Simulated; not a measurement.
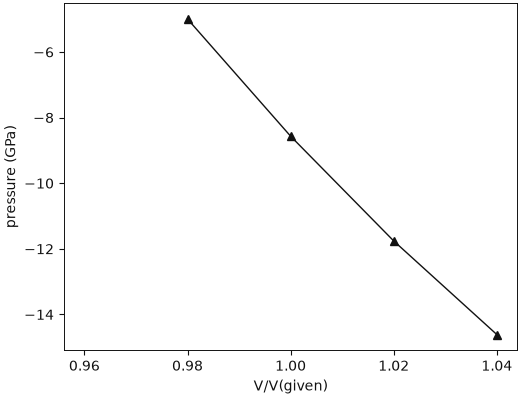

The picture above shows the pressure against V/V(given) for ZrIr, space group Pm-3m (No. 221).

Cell as given: a = 3.317 Å, b = 3.317 Å, c = 3.317 Å, α = 90.00°, β = 90.00°, γ = 90.00°; 2 atoms.

Computed with an electronic-structure code: periodic Kohn-Sham DFT of a crystal at fixed atoms, scaled to the stated factor times the given cell; pressure positive in compression. Level: PBEsol.

- method: frozen-core PAW
- relativity: scalar
- k mesh: 12×12×12
- occupations: Fermi–Dirac
- smearing width: 0.05 eV
- wave cutoff: 420 eV
- PAW set: soft_2

V(given) is 18.25 Å³/atom.

The point at V/V(given) 0.96 is left out of the plot. What does the calculation give there?

```csv
V/V(given),pressure (GPa)
0.96,-1.0
```

Limits of the calculation: PAW files made with PBE; no spin-orbit coupling on heavy atoms; the volumes run don't bracket the minimum of the energy, so any equilibrium value is extrapolated.

Run times: 5 timed runs behind this (inputs of 2 atoms) took 3 to 12 s of wall time each (median 3.1 s), on one thread (processor not recorded). The program was a development build.
